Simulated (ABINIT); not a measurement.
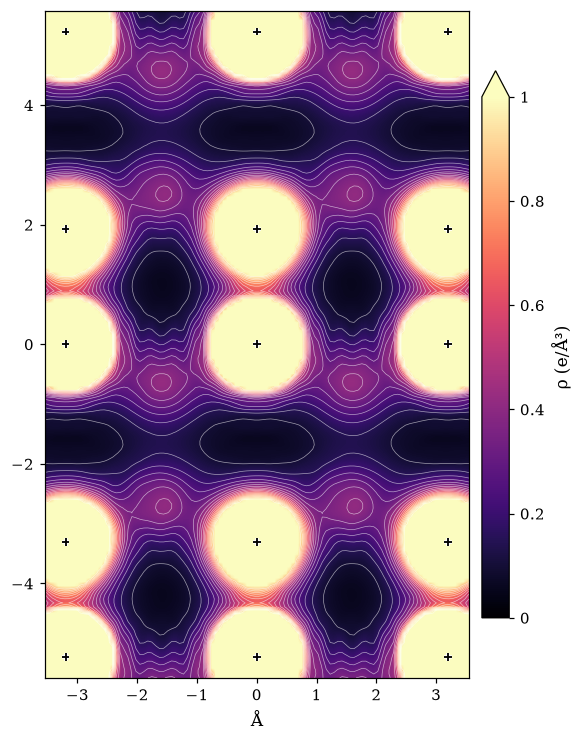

The valence electron density on a plane through atoms (crosses mark nuclei in the plane).

Level of theory: Kohn-Sham DFT of a periodic cell, PBEsol, JTH PAW PBE v2.0 in ABINIT.

Candidates:
A. CoO, a = 3.20 Å, b = 3.20 Å, c = 5.23 Å, α = 90.00°, β = 90.00°, γ = 120.00°. Space group P6₃mc; a cell that goes back to a database of computed crystals (as listed there, or changed since), not necessarily the ambient phase; computed pressure about −7 GPa in this cell; spin-polarised.
B. Si$_{2}$Ni, a = 5.41 Å, b = 5.41 Å, c = 5.41 Å, α = 90.00°, β = 90.00°, γ = 90.00°. Space group Fm-3m; spin-polarised.

Which candidate gave the map?

Candidate A: CoO on the (010) plane of the conventional cell, which holds Co and O. Co–O (1.92 Å): ρ at the midpoint is about 0.69 e/Å³.

Wall times: PBEsol single point (4 atoms), 9.2 min; PBEsol band structure (3 atoms), 20 min. They ran on one thread of Arm Neoverse V2. Launch command: `abinit run.abi > log 2>&1`. This isn't a like-for-like benchmark. The hosts were shared with other jobs, which can slow a run.
